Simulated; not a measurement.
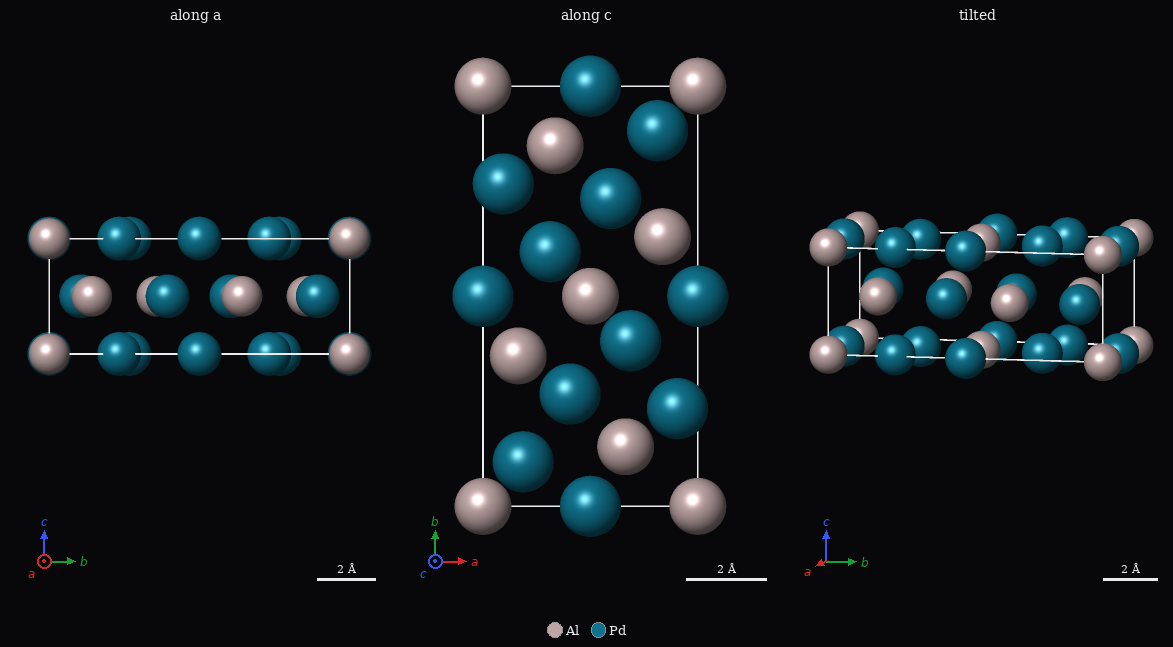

Shown here is a spheres-only view of the crystal, taken along the a axis, along the c axis and slightly off an axis. The conventional unit cell is drawn as a box.

Edges and angles: a = 5.38 Å, b = 10.52 Å, c = 4.04 Å, α = 90.00°, β = 90.00°, γ = 90.00°.

Read off the composition.

Answer. Al₃Pd₅. The cell holds 6 Al, 10 Pd, counting shared atoms by their share.

Determine the space group.

Answer. Pbam (No. 55), with Al on 2a, Al on 4h, Pd on 4h, Pd on 2c and Pd on 4g.

The model was built from a structure listed in the Materials Project. Earlier steps of the study may have refined or changed the cell and positions. It was the input of a calculation with the program.

At this level of theory the cell isn't at rest (compressed, at 4 GPa), so its distances can differ from those at equilibrium, the more so the softer the solid.

Timing: the PBE single point behind this (16 atoms in its input) took 3.8 s of wall time on 4 threads of Intel Xeon 6975P-C (Granite Rapids), with a peak memory of 1 GiB. The host was shared, so the time is rough. The program was a development build.
